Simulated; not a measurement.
# CsI: what the electrons do

Space group Pm-3m.

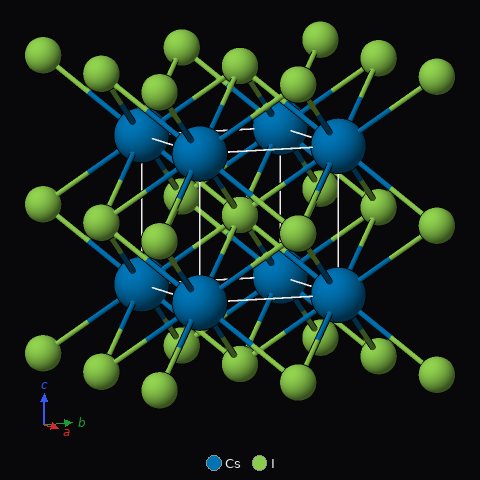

The conventional cell.

Input

```
crystal:
  lattice:
    - [4.5667, 0.0, 0.0]
    - [0.0, 4.5667, 0.0]
    - [0.0, 0.0, 4.5667]
  atoms:
    - { symbol: Cs, position: [0.0, 0.0, 0.0] }
    - { symbol: I, position: [0.5, 0.5, 0.5] }
basis:
  ecutwfc: 500
  fft_grid_basis: typed
kpoints:
  mp_grid: { grid: [6, 6, 6] }
hamiltonian:
  xc: r2scan
  pseudopotentials: { kind: paw }
scf:
  occupations: { method: gaussian, width: 0.05 }
output:
  forces: true
  stress: true
  eigenvalues: true
  bader: true
  write_density: true
  volumetric_format: npy
  elf: true
```

Run with:

```sh
dft run input.yaml --threads 1 --pin off --max-ram 2560MiB --backend cpu --events-out ev --progress --plain --runs-dir out
```

The picture shows the conventional cell (a = 4.57 Å, b = 4.57 Å, c = 4.57 Å, α = 90.00°, β = 90.00°, γ = 90.00°).

All numbers below come from an electronic-structure code, DFT r2SCAN, scalar-relativistic, plane waves, PAW.

Core electrons are frozen (PAW), so the maps are meaningful between the atoms, not at the nuclei.

Part 1: Bonding charge

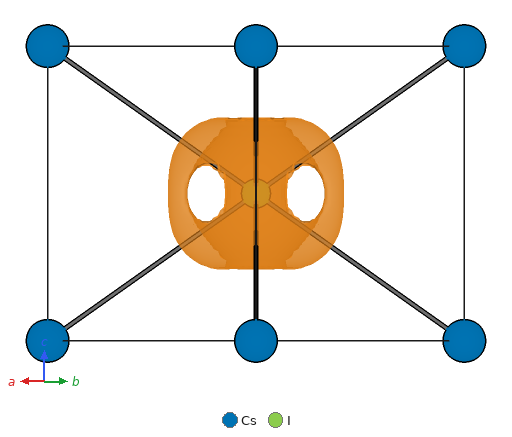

Bonding charge density, ρ(crystal) − Σ ρ(neutral atoms): orange surfaces at +0.02, none at −0.02 e/Å³, in the conventional cell seen along [110] (the regions close to the nuclei are left out). Cores are masked to 1.0 Å (Cs) and 0.9 Å (I).

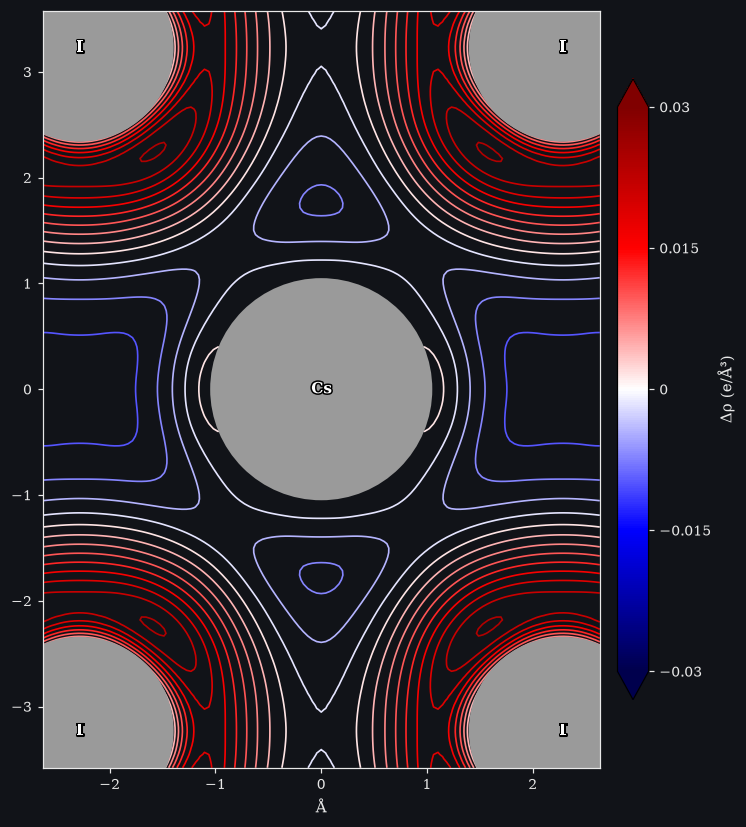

The same field as a map on the (011) plane of the conventional cell, with grey discs over the atomic cores.

What does the deformation density say about the bonding?

Answer. Over the whole cell, outside the masked cores, the largest gain, 0.02 e/Å³, lies 1.2 Å from an iodine nucleus, and the largest loss, 0.012 e/Å³, lies 2.3 Å from a caesium nucleus. The rearranged charge, half the integral of |Δρ|, is about 0.17 e an atom. Bader charges: Cs +0.81 and I −0.81 e.

Part 2: Holes and electrons

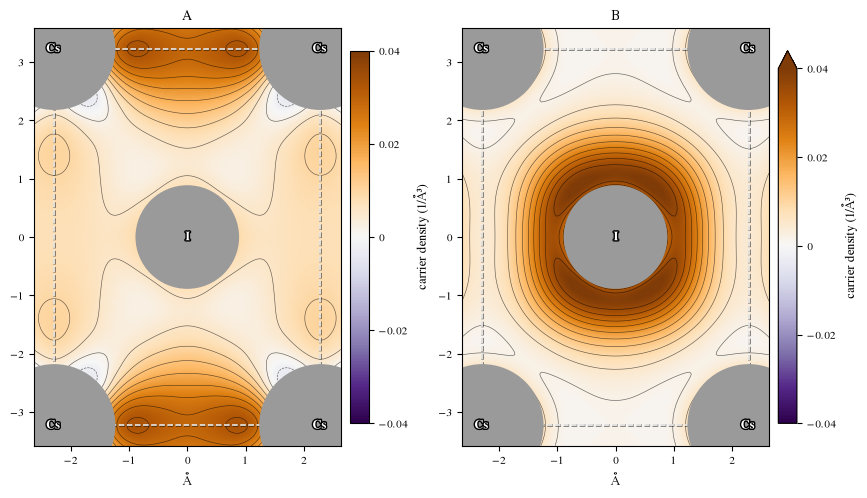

CsI, doped once with holes and once with electrons (0.5 e in the calculation's cell of 2 atoms, uniform background, atoms fixed). Each panel shows the carrier's density (positive where it sits) on the (101) plane of the conventional cell; grey discs cover the cores. Cores are masked to 1.0 Å (Cs) and 0.9 Å (I). This is very heavy doping.

Which panel shows the hole and which the electron?

Answer. A is the electron: outside the cores it is densest 1.4 Å from a caesium nucleus; it divides as Cs about 55 % and I about 45 %. B is the hole: outside the cores it is densest 1.1 Å from an iodine nucleus; it divides as I about 85 % and Cs about 15 %. Shares are sums over atomic cells sized by the Bader volumes, which fill 45 % (Cs) and 55 % (I) of the cell, so only an excess over these marks a preference; they are shares of the net change, screening included, and the band-edge orbitals themselves can be more concentrated.

Part 3: Moving an atom

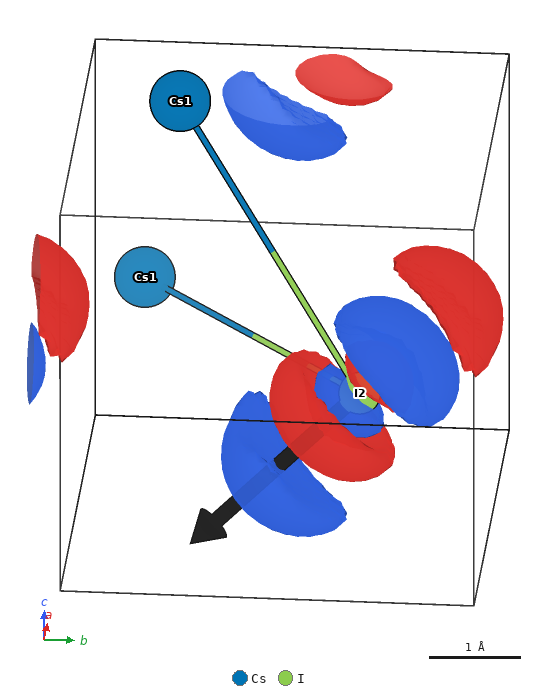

I2 was moved by 0.15 Å roughly along [−1 −1 −1] in the axes of the cell drawn (arrow, not to scale). Change of the density less the rigid motion of the neutral atom's own density: blue surfaces at +0.005 and red ones at −0.005 e/Å³, in the cell of the calculation (origin moved) seen at an oblique angle.

How do the electrons respond beyond following the atom?

Answer. About 0.07 e is rearranged in the cell. Outside the cores the largest gain lies at the edge of the masked core of I, and the largest loss lies there too, on other sides.

How much does the computed force on the atom change?

Answer. The force on it changes by 0.14 eV/Å along the move, against it: a stiffness of about 0.95 eV/Å² for this sublattice shift.

Part 4: Putting it together

Charge passes from Cs (Pauling electronegativity 0.79) to I (2.66), the direction that the scale predicts; the Bader charges fall short of whole formal charges, as they usually do.

Run times: 24 s (base cell), 27 s (electron), 23 s (hole) and 91 s (moved atom), on 1 thread of Arm Neoverse N1 (shared host).
